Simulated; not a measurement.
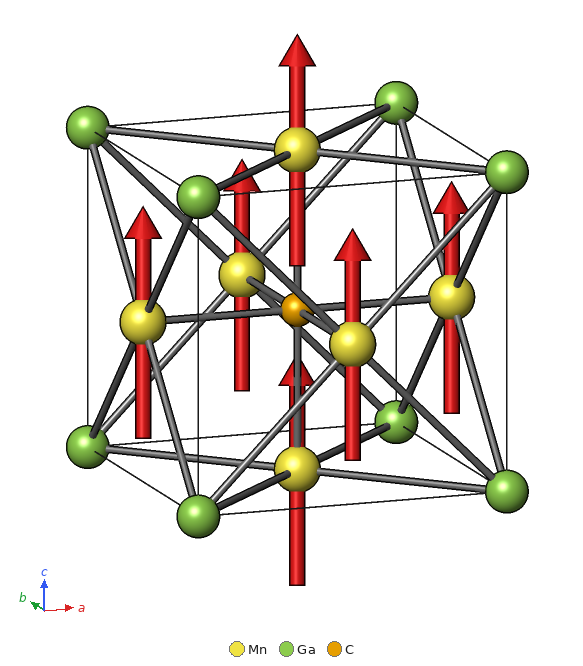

Ball-and-stick representation of a periodic structure, projected slightly off an axis. The frame is the simulation cell; atoms at its boundary are shown with their periodic copies. Arrows are the site magnetic moments above 0.25 μB (those induced on non-metal atoms are left out); longer means larger, and red and blue are up and down (without spin-orbit coupling the axis itself is arbitrary).

This is the state reached for Mn3GaC. Theory: DFT PBE, scalar-relativistic, plane waves, PAW. Numerical settings: plane-wave cutoff 420 eV, a 12×12×12 mesh of k-points, Gaussian smearing of 0.15 eV, collinear spins.

How are the moments ordered?

Answer. Ferromagnetic (within this cell). Site moments: 3 Mn +1.2 μB. The net spin moment of the whole cell is 4.1 μB, including what lies between the atoms and on sites without an arrow.

The model was built from a structure as deposited in the Crystallography Open Database. Earlier steps of the study may have refined or changed the cell and positions. The program was used for an electronic-structure calculation on it.

Time and hardware: the PBE single point behind this (5 atoms in its input) took 35 s (wall time) on one thread of Arm Neoverse V2, with a peak memory of 0.58 GiB. The command was `dft run input.yaml --threads 1 --pin off --max-ram 2560MiB --backend cpu --events-out ev --progress --plain --runs-dir out`. The host was shared, so the time is rough. The program was a development build.
